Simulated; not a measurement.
**CuSi8C8: single-point calculation (part 2 of 2)**

Continued. System: CuSi8C8 (slab, 17 atoms in the cell). Method: DFT PBE+D3(BJ), scalar-relativistic, plane waves, PAW, PAW set soft_1, spin-polarised; cutoff 420 eV, 5×5×1 k-mesh, Gaussian smearing of 0.05 eV, collinear spins. The structure derives from an entry of the Crystallography Open Database.

Geometry of the input (Å; fractional positions):
```
6.1399  0.0000  0.0000
0.0000  5.0382  0.0000
0.0000  0.0000  20.5690
Si 0.0000  0.9954  0.1945
Si 0.5000  0.9954  0.1945
C  0.0000  0.6196  0.1945
C  0.5000  0.6196  0.1945
Si 0.2500  0.4954  0.2376
Si 0.7500  0.4954  0.2376
C  0.2500  0.1196  0.2376
C  0.7500  0.1196  0.2376
Si 0.2500  0.9939  0.3280
Si 0.7500  0.9939  0.3280
C  0.2500  0.6247  0.3282
C  0.7500  0.6247  0.3282
Si 0.0000  0.4649  0.3548
Si 0.5000  0.4649  0.3548
C  0.0000  0.1224  0.3631
C  0.5000  0.1224  0.3631
Cu 0.0000  0.7890  0.4701
```

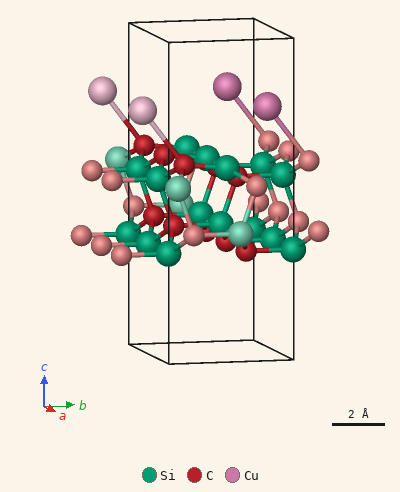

Figure 1. The structure (ball-and-stick view of the cell of the calculation, with the vacuum cut short, seen slightly off an axis; neighbours outside the cell are drawn fainter). An atom can appear more than once, as a periodic image.

```
WARN: the starting moments were not kept: the SCF closed with an absolute magnetisation of 9.3e-5 μB, where they sum to 1 μB in size (1 site). That is at most 0.1 of that sum. Measured as dr2_m measures the in/out step, that magnetisation stands 5.1e-10 eV from none, at or under the dr2_threshold of 1.0e-7 eV: it is no larger than a step whose dr2_m would equal this threshold. The system may hold no moment; this SCF shows only that its start led to no more than that. To try another start: raise the starting moments (crystal.atoms[].spin, magnetization.per_species, magnetization.initial_magnetization, or on a non-collinear deck that types none of these the spinor_matrix: blocks that start its atoms; where the total moment is fixed, keep their sum and leave initial_magnetization as it is; typed ones take the place of any that the run laid by itself, positive ones on a crystal's lanthanoids without a Hubbard term where scf.initial_density.shell_occupations: [] is typed) or, if the notice of its spin-set hold's release reads "site moments contracting" or "site moments show no strong build", lengthen the hold (scf.mixing.spin_hold: { on: { confirm: 4 } }). Each may lead to a state that holds a moment. A second SCF, from the converged charge density, with the starting moments and any scf.initial_density.shell_occupations laid on it anew, would have followed, and was not run: the deck does not ask for one (magnetization.retry_lost_moments is false, the default). To let it run, set magnetization.retry_lost_moments: true and run the deck again, where that key's refused combinations let it; where memory then withholds it, that run's warning says so.
WARN: The output density's exchange-correlation potential varies sharply where the density is thin. Do not read a vacuum level from v_tot or v_xc, or from such a field of the output density. On a cell that repeats whose density bears no net charge and no dipole along the vacuum's axis use v_es (v_loc + v_h of the components); under efield.dipole_correction with no amplitude use v_es + v_field, which holds any external_charges[].barrier, or the levels of the report's work_function block, which leave it out; under a non-zero efield.amplitude the vacuum is tilted and has no level; on a cell that repeats and bears such a dipole with no correction it is tilted too, and efield.dipole_correction with no amplitude gives each side of its ramp a level where efield: is served; in a cell that repeats whose density bears a net charge (total_charge, or a fill off its count) it is curved and has none; of a slab under crystal.periodic whose density bears no net charge use v_es, which has a level on each side, short of where the two are joined; of another it falls or rises all the way out and has none; of a slab beside external_charges read slab_vacuum_level instead, which it has where they leave it neutral. The grid or the basis barely resolves most such structure, and the values can differ between equally converged runs; as a rule a tighter scf.convergence.dr2_threshold does not remove it. Where the density itself ripples (under the LDA too) a higher basis.ecutwfc lessens it. The files hold the spikes' plane waves up to the density's cutoff. Files: v_tot_of_output_density and the like, and their columns of v_z.tsv (output.write_potential); v_xc_of_output_density and the like, and their columns of v_comp_z.tsv (output.write_potential_components). Measured: with its Gaussian average of σ = 0.25 Å subtracted twice, the exchange-correlation potential is over 0.1 eV at 509 of the grid points where the equally averaged density (valence and model cores) is under 1e-3 e/Å³, and 0.297 eV at the most among them, at an averaged density of 9.9e-4 e/Å³. The input density's (outcome.potential() and, of a run that writes arrays, v_tot and v_xc) is over 0.1 eV, so measured, at 515 points of its own thin density, 0.297 eV at the most. See output.write_potential in the manual, Limitations
SCF converged after 26 iterations
Magnetization: 0.0000 μB (41.5000 up, 41.5000 down)
Absolute magnetization: 0.0001 μB (∫|ρ↑−ρ↓|, with the PAW one-centre terms)
Spin contamination: 0.0000 ħ² per cell (⟨S²⟩ above its minimum at these occupations)
Per-site moments (μB) at R_I (Å): [(-1.0042762705642687e-6, 0.7753562034829279), (4.556295533819463e-6, 0.7753562034829279), (2.9767511981830555e-6, 0.7753562034829279), (-9.111732746557708e-6, 0.7753562034829279), (5.0368095766402225e-8, 0.7753562034829279), (5.036809576064998e-8, 0.7753562034829279), (9.646512143909197e-8, 0.7753562034829279), (9.646512143603406e-8, 0.7753562034829279), (1.7991396869635565e-7, 0.7489474907699863), (1.799139686991154e-7, 0.7489474907699863), (-5.912872039198494e-8, 0.7497616013981414), (-5.9128720409650256e-8, 0.7497616013981414), (1.6362515927058844e-7, 0.7153041840843902), (-2.5946005135857528e-8, 0.7153041840843902), (2.5974447940155235e-6, 0.7153041840843902), (5.373008555314591e-7, 0.7153041840843902), (1.0054101370138723e-5, 1.1416910107374842)]
Free energy (F): -13713.485788 eV
Harris-Foulkes:  -13713.485788 eV  (|F-HF|=5.09e-11)
Internal energy: -13713.482702 eV  (E = F + TS)
E sigma→0 (E₀):  -13713.484245 eV
Entropy (-TS):   -0.003086 eV (-0.182 meV/atom)
Fermi energy:    -0.364491 eV
Dipole field:    D = 0.041156 V/Å  (p = 0.144718 e·Å, saw-weighted, corrected)
Work function:   Φ+ = 4.1875 eV   Φ− = 5.0340 eV
Levels:          The Fermi level and band energies are counted from a zero that moves with the ramp; work functions are not
--- Per-component energies (eV) ---
  E_band       = -1075.127330
  E_kinetic    = 1302.693316
  E_local      = -37551.231362  (includes V_loc(G=0)·N_el)
  E_nonlocal   = 1274.522390
  E_hartree    = 17838.947690
  E_xc         = -898.990066
  E_vxc        = -937.367645  (∫ρ·V_xc dr)
  E_paw        = -6721.354596  (= ΣΔE_a)
  E_vpaw       = -842.276233  (= ΣTr[D̂ρ^β])
  E_aug_tail   = 0.001383  (compensation charges beyond the density's cutoff)
  E_efield     = 0.002978  (sawtooth field / dipole correction)
  E_vefield    = 0.634316  (∫n·V_field dr)
  E_ewald      = 11045.530919
  E_disp       = -3.605354  (pairwise vdW)
  E_smearing   = -0.003086  (= −TS)
  E_closure    = -0.000000  (closes the sum)
  Σ components = -13713.485788   (vs F -13713.485788, Δ=0.00e0)
--- Forces (eV/Å), atoms counted from 1 ---
  atom   1  Si     0.00000000    -2.21013185     2.10086481
  atom   2  Si     0.00000000    -2.19597410     1.82275046
  atom   3  C      0.00000000     1.27041707     1.31459075
  atom   4  C      0.00000000     1.26843996     1.27820093
  atom   5  Si     0.16352964     0.83199838    -2.50624904
  atom   6  Si    -0.16352964     0.83199838    -2.50624904
  atom   7  C     -0.11890838     0.25790620    -0.69428263
  atom   8  C      0.11890838     0.25790620    -0.69428263
  atom   9  Si     0.23395781    -0.33761055    -0.30064355
  atom  10  Si    -0.23395781    -0.33761055    -0.30064355
  atom  11  C      0.18376050    -0.18121516    -0.50946493
  atom  12  C     -0.18376050    -0.18121516    -0.50946493
  atom  13  Si     0.00000000     1.66085317     1.94051262
  atom  14  Si     0.00000000     0.20200282    -0.00558796
  atom  15  C      0.00000000    -1.18774061     0.65551464
  atom  16  C      0.00000000    -0.09000782     0.10949164
  atom  17  Cu     0.00000000     0.13998526    -1.19504049
  max |Σ_I F_I| component: 1.71e-5 eV/Å
--- Band table (eV; the first three rows and the last of 18) ---
  k-point 0 ↑: bands = ["-111.2574", "-68.7508", "-68.6664", "-68.6069", "-16.0548", "-14.0180", "-13.5395", "-12.5663", "-12.4125", "-11.6476", "-11.1477", "-10.8285", "-9.3028", "-8.3124", "-8.1699", "-7.9991", "-7.0514", "-6.7023", "-6.6117", "-6.2804", "-5.3854", "-5.2057", "-4.8565", "-4.8243", "-4.2505", "-4.1182", "-3.7462", "-2.8388", "-2.7865", "-2.6699", "-2.2991", "-2.1556", "-1.8826", "-1.6791", "-1.5315", "-1.4981", "-1.4846", "-1.4321", "-1.2884", "-0.7659", "-0.7208", "-0.3204", "0.4242", "0.8427", "1.8570", "2.0702", "2.6250", "2.9231", "3.1757", "3.5537", "3.8509", "3.9721", "4.2867", "4.5806", "4.5903", "5.0895", "5.2960", "5.3044", "5.6814"]
  k-point 1 ↑: bands = ["-111.2574", "-68.7508", "-68.6664", "-68.6069", "-15.8678", "-13.8888", "-13.3887", "-13.1424", "-12.3789", "-11.7807", "-11.3711", "-11.0723", "-8.7075", "-8.5117", "-8.3932", "-8.0253", "-7.6337", "-7.0239", "-5.8655", "-5.6200", "-5.5649", "-4.9956", "-4.7873", "-4.1932", "-4.1175", "-3.4195", "-3.4014", "-3.0072", "-2.7439", "-2.7424", "-2.4553", "-2.3344", "-2.0227", "-1.6661", "-1.5448", "-1.4985", "-1.4364", "-1.4211", "-1.1806", "-0.9690", "-0.8998", "-0.4402", "0.1608", "0.7998", "1.5710", "1.9008", "2.6469", "3.0631", "3.2858", "3.7435", "3.9349", "4.0134", "4.2937", "4.5226", "4.6683", "4.8826", "5.1216", "5.1777", "5.5616"]
  k-point 2 ↑: bands = ["-111.2574", "-68.7508", "-68.6664", "-68.6069", "-15.3375", "-14.3583", "-13.2730", "-13.0002", "-12.2954", "-12.1950", "-12.1494", "-10.9653", "-9.0448", "-8.9383", "-8.4032", "-7.9006", "-7.6005", "-6.7943", "-6.2051", "-4.5472", "-4.4231", "-4.2171", "-4.0425", "-4.0224", "-3.7879", "-3.7547", "-3.4130", "-3.0420", "-3.0167", "-2.7823", "-2.5514", "-2.2951", "-1.9853", "-1.7111", "-1.5130", "-1.5028", "-1.4488", "-1.4432", "-1.3610", "-1.2593", "-0.9138", "-0.4993", "0.1315", "0.4710", "1.1261", "1.9625", "2.9771", "3.0184", "3.3998", "3.6247", "3.7461", "3.9149", "4.2761", "4.4636", "4.4807", "4.8569", "4.9969", "5.0002", "5.3077"]
  k-point 8 ↓: bands = ["-111.2574", "-68.7508", "-68.6664", "-68.6069", "-14.8421", "-14.2470", "-13.8861", "-13.3342", "-12.8291", "-12.3294", "-11.8649", "-11.4267", "-8.3150", "-7.6328", "-7.5962", "-6.9649", "-6.8195", "-6.3208", "-6.2117", "-5.6120", "-5.4024", "-5.0221", "-4.9089", "-4.5652", "-4.3387", "-4.0388", "-3.5020", "-3.3696", "-3.1998", "-2.9976", "-2.5990", "-2.5470", "-2.2934", "-1.6758", "-1.6327", "-1.5128", "-1.5095", "-1.4218", "-1.3522", "-1.0108", "-0.8385", "-0.4542", "0.1874", "0.4200", "1.1881", "1.8813", "3.3384", "3.4897", "4.0613", "4.1606", "4.2806", "4.5577", "4.6936", "4.8469", "5.1213", "5.3193", "5.5104", "5.5675", "5.7512"]
--- Löwdin populations: 17 sites ---
  site symbol       q [e]    m [muB]
     0     Si      3.0925    -0.0000
     1     Si      3.1214     0.0000
     2      C      4.8231     0.0000
     3      C      4.8219    -0.0000
     4     Si      3.0193     0.0000
     5     Si      3.0193     0.0000
     6      C      4.9008    -0.0000
     7      C      4.9008    -0.0000
     8     Si      2.9382     0.0000
     9     Si      2.9382     0.0000
    10      C      4.9383    -0.0000
    11      C      4.9383    -0.0000
    12     Si      3.1005     0.0000
    13     Si      2.9652    -0.0000
    14      C      4.9074     0.0000
    15      C      4.9238     0.0000
    16     Cu     18.8258     0.0000
  spilling = 0.009943 (of n_electrons = 83.000000)
```

**File populations.tsv**
```
# site	symbol	l	j	q_up	q_dn
# orbitals = lowdin
# n_electrons = 83.000000
# spilling = 0.009943
0	Si	0_3S	-	0.546588	0.546589
0	Si	1_3P	-	0.999646	0.999652
1	Si	0_3S	-	0.548164	0.548159
1	Si	1_3P	-	1.012552	1.012531
2	C	0_2S	-	0.618196	0.618196
2	C	1_2P	-	1.793377	1.793372
3	C	0_2S	-	0.619034	0.619035
3	C	1_2P	-	1.791917	1.791934
4	Si	0_3S	-	0.486578	0.486578
4	Si	1_3P	-	1.023058	1.023058
5	Si	0_3S	-	0.486578	0.486578
5	Si	1_3P	-	1.023058	1.023058
6	C	0_2S	-	0.595942	0.595942
6	C	1_2P	-	1.854459	1.854459
7	C	0_2S	-	0.595942	0.595942
7	C	1_2P	-	1.854459	1.854459
8	Si	0_3S	-	0.466964	0.466964
8	Si	1_3P	-	1.002126	1.002126
9	Si	0_3S	-	0.466964	0.466964
9	Si	1_3P	-	1.002126	1.002126
10	C	0_2S	-	0.578139	0.578139
10	C	1_2P	-	1.890991	1.890991
11	C	0_2S	-	0.578139	0.578139
11	C	1_2P	-	1.890991	1.890991
12	Si	0_3S	-	0.485775	0.485775
12	Si	1_3P	-	1.064475	1.064473
13	Si	0_3S	-	0.489076	0.489076
13	Si	1_3P	-	0.993508	0.993508
14	C	0_2S	-	0.587671	0.587670
14	C	1_2P	-	1.866032	1.866028
15	C	0_2S	-	0.587144	0.587144
15	C	1_2P	-	1.874773	1.874772
16	Cu	0_3S	-	0.997149	0.997149
16	Cu	0_4S	-	0.475630	0.475609
16	Cu	1_3P	-	2.999223	2.999223
16	Cu	2_3D	-	4.940927	4.940925
```

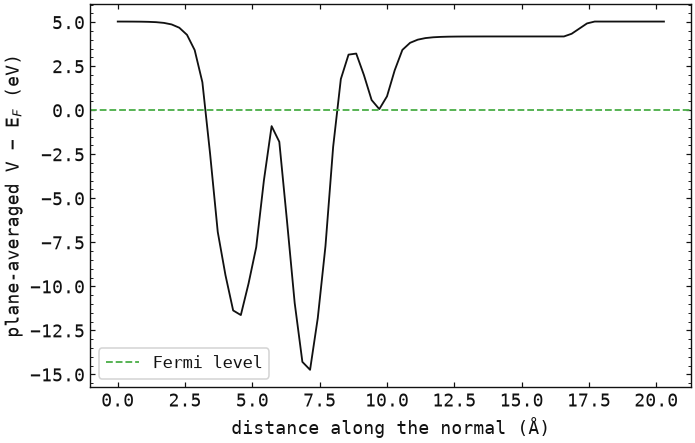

Figure 2. Plane average of the electrostatic potential energy of an electron across the cell, from the Fermi level. The vacuum level lies 4.19 eV above the Fermi level on the upper side and 5.03 eV on the lower.

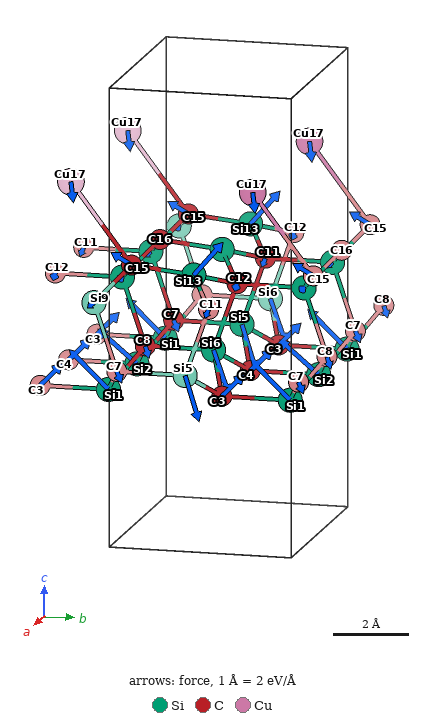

Figure 3. Forces on the atoms as blue arrows (ball-and-stick view of the cell of the calculation, with the vacuum cut short, seen slightly off an axis; neighbours outside the cell are drawn fainter; atoms are numbered from 1 in the order of the input); the smallest are left out. The largest act on Si1 (3.05 eV/Å); Si2 (2.85 eV/Å); Si5, Si6 (2.65 eV/Å); Si13 (2.55 eV/Å), among others. The geometry is not a stationary point of this energy.

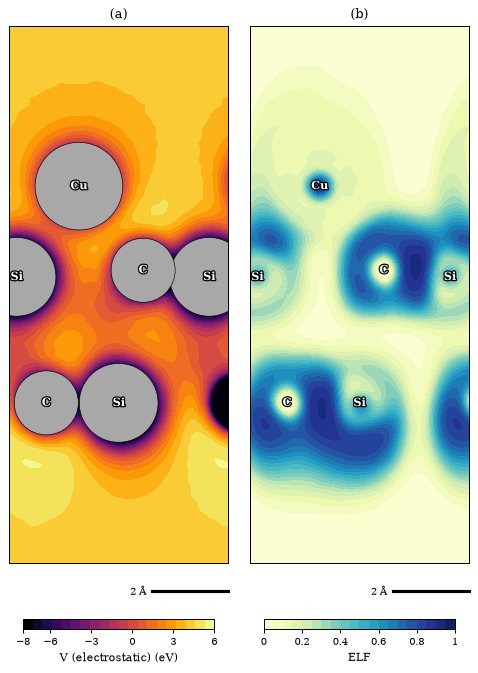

Figure 4. (a) electrostatic potential (local pseudopotential plus Hartree) felt by an electron; (b) ELF on the (100) plane of the calculation cell, a cut from vacuum to vacuum. Grey discs, where drawn, cover atomic cores. Si–C (1.73 Å): the ELF peaks at about 0.90 between the atoms (a shared electron pair). The strong features right at Cu lie inside the PAW spheres (semicore, d or f shells) and say nothing about bonding. The fields are those of the smooth PAW valence density.

**Summary**

- outcome: converged
- electrons treated: 83
- free energy: −13713.4858 eV
- work function, top face: 4.19 eV
- work function, bottom face: 5.03 eV
- Fermi energy: −0.364 eV
- gap on the k-point mesh: none (metallic)
- net moment of the cell: 0.00 μB
- integrated absolute moment: 0.00 μB
- work function (upper face): 4.19 eV
- largest force (length of the vector): 3.049 eV/Å
- hardware: 4 threads of Arm Neoverse V1, 24 GiB of memory available, shared host
- wall time: 70 s (CPU time 4.6 min)
- peak memory: 1.5 GiB

**Remarks**

Warnings of the run: starting moments were lost or changed; the exchange-correlation potential is rough where the density is thin.
